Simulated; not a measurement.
```
Al Eu Ga
1.0
     0.00000    4.27852    0.00000
     4.27852    0.00000    0.00000
     0.00000    0.00000  -10.89376
Al Eu Ga
4 2 4
Direct
  0.50000 0.00000 0.75000
  0.00000 0.50000 0.25000
  0.00000 0.50000 0.74541
  0.50000 0.00000 0.24541
  0.00000 0.00000 0.00000
  0.50000 0.50000 0.50000
  0.00000 0.00000 0.38602
  0.50000 0.50000 0.88602
  0.00000 0.00000 0.61398
  0.50000 0.50000 0.11398
```

Space group Imm2; a cell that goes back to a database of computed crystals (as listed there, or changed since), not necessarily the ambient phase; started from the EuAl2Ga2 prototype, which need not be the ambient phase; changed on purpose from its base cell (atom 2 (Al) moved 0.05 A along z); not relaxed (largest force 0.3 eV/Å); no Hubbard U on the f states and no spin–orbit coupling; spin-polarised.

Theory: DFT r2SCAN, scalar-relativistic, plane waves, PAW.

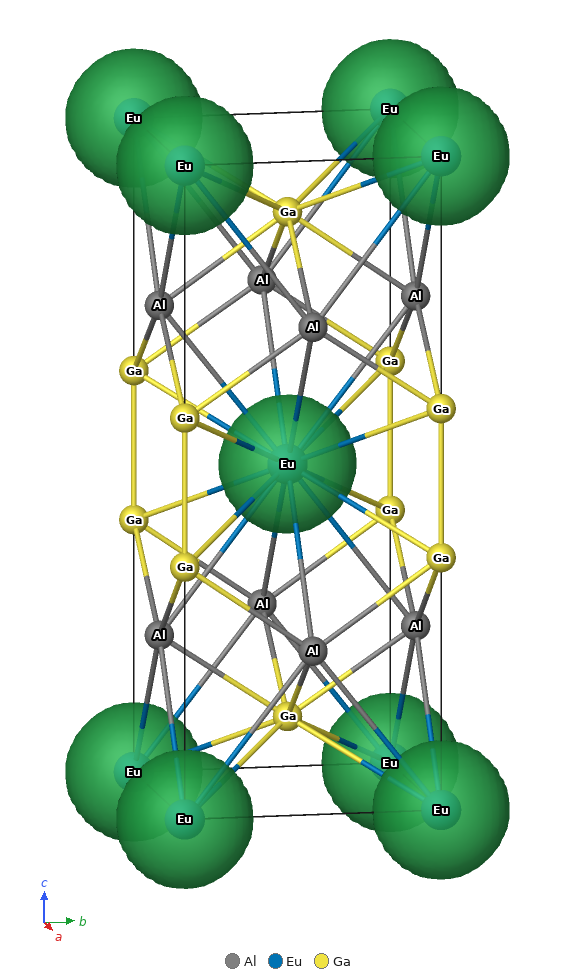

EuAl₂Ga₂. Isosurface of the spin density at +0.06 e/Å³ (green), seen slightly off an axis. Sticks mark near contacts.

In a PAW calculation such maps are meaningful between the atoms, not at the nuclei.

Describe the spin distribution.

Answer. The largest spin moments sit on Eu: +6.8 μB (×2) in one cell of 10 atoms: parallel main moments, as the calculation's own cell holds one site of this kind. The cell of the calculation (5 atoms) carries 7.1 μB of net spin moment.

The r2SCAN single point behind this (5 atoms in its input) took 95 s (wall time) on 4 threads of Arm Neoverse V2, with a peak memory of 1.4 GiB. Command: `dft run input.yaml --threads 4 --pin off --max-ram 7168MiB --backend cpu --events-out ev --progress --plain --runs-dir out`. The host was shared, and the program was a development build.
